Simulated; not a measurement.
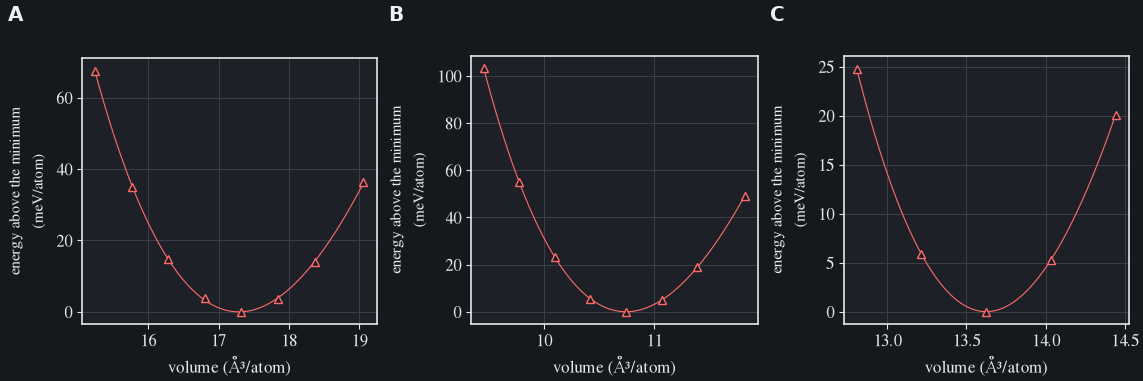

Each panel shows the energy above the minimum against volume for one of these solids: MgScAlO₄, R3m (No. 160); SrFe₂As₂, I4/mmm (No. 139); Ti₂AlC, P6_3/mmc (No. 194).

Method: third-order Birch-Murnaghan fit to density functional energies at scaled volumes of the given relaxed cell, shape and atoms relaxed at each volume (as far as symmetry leaves them free); energies count from the fitted minimum; plane waves with PAW datasets, Γ-centred k mesh. Level: PBEsol, no spin polarisation.

Match the panels to the solids.

A is SrFe₂As₂ (energy above the minimum from 0.0 meV/atom to 67.6 meV/atom, V0 17.29 Å³/atom, B0 74.1 GPa); B is MgScAlO₄ (energy above the minimum from 0.0 meV/atom to 103.4 meV/atom, V0 10.75 Å³/atom, B0 173 GPa); C is Ti₂AlC (energy above the minimum from 0.0 meV/atom to 24.8 meV/atom, V0 13.62 Å³/atom, B0 145 GPa).

For SrFe₂As₂, limits of the calculation: no spin polarisation, a magnetic state may lie lower.

Timing: 20 of the runs behind this (inputs of 5 to 8 atoms) took 19 s to 3.2 min of wall time each (median 43 s), on 1 to 2 threads of various AMD EPYC, Arm Neoverse and Intel Xeon processors. The hosts were shared, so the times are rough. The program was a development build.
